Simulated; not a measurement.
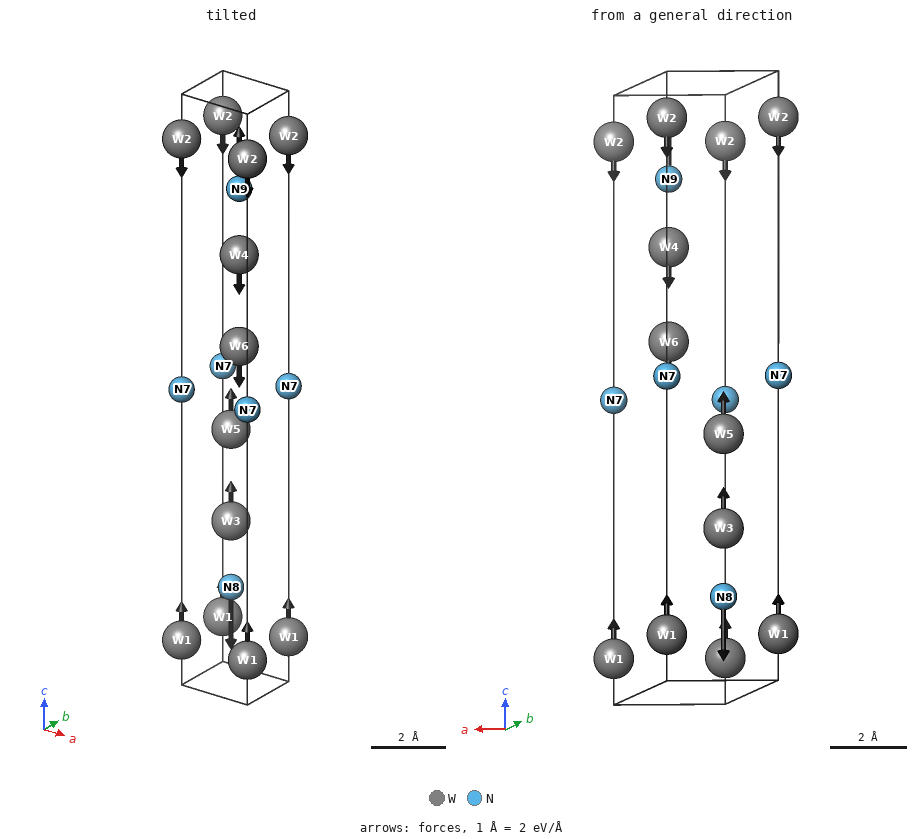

The figure gives a spheres-only picture of the atoms, viewed slightly off an axis and from a general direction. The outline marks the simulation cell. The arrows are the computed forces on the atoms.

System: W₂N. Method used: DFT PBEsol, scalar-relativistic, plane waves, PAW. It ran with E_cut = 420 eV, an 18×18×4 k-point grid, Gaussian smearing of 0.15 eV, no spin polarisation.

Q: Judging by the arrows, is the geometry relaxed?

A: No. The atoms still feel forces of up to about 2.9 eV/Å, far above a usual threshold of 0.01 to 0.03 eV/Å.

Q: Name the atom under the greatest force.

A: N8 and N9, about 2.9 eV/Å.

It goes back to a structure listed in the Materials Project. The cell was then strained or its atoms displaced on purpose. A calculation with the program used it as input.

A run of the PBEsol single point behind this (9 atoms in its input) took 41 s on 2 threads of Intel Xeon Platinum 8375C (Ice Lake), with a peak memory of 0.95 GiB. The host was shared with other jobs. The program was a development build.
